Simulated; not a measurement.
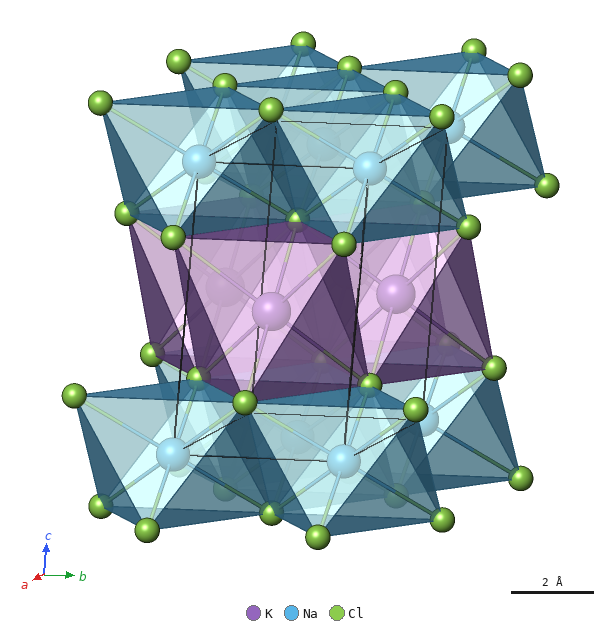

Crystal structure, polyhedral style, seen slightly off an axis. The outline marks the conventional unit cell. A few atoms beyond the faces are included.

KNaCl2, space group C2/m (No. 12), a = 7.251 Å, b = 4.359 Å, c = 7.353 Å, α = 90.00°, β = 109.19°, γ = 90.00°. The cell started as a structure listed in the Materials Project. The cell was then strained or its atoms displaced on purpose. It was run through an electronic-structure code as a DFT input.

This one geometry was computed with an electronic-structure code (DFT, plane waves, PAW) at three levels of theory: PBE, r2SCAN and HSE06. It was relaxed with r2SCAN and then strained.

Q: How does the band gap change with the level of theory?

A: PBE: a gap of 4.92 eV, direct; r2SCAN: a gap of 5.61 eV, direct; HSE06: a gap of 6.24 eV, direct.

Q: Collect the results in a table.

A:
| level | cutoff (eV) | k-mesh of the run's cell | gap (eV) | pressure (GPa) |
| --- | --- | --- | --- | --- |
| PBE | 420 | 8×8×8 | 4.92 | 0.1 |
| r2SCAN | 500 | 8×8×8 | 5.61 | -0.8 |
| HSE06 | 420 | 6×6×6 | 6.24 | -0.3 |

Gaps are taken on the k-mesh or band path of each run.

Wall time of the runs with 4 atoms in the input: PBE single point, 5.7 s; r2SCAN single point, 15 s; HSE06 single point, 2.7 min. They ran on 4 threads of Arm Neoverse V1. Each time covers all that its run computed. The hosts were shared with other jobs. The program was a development build.
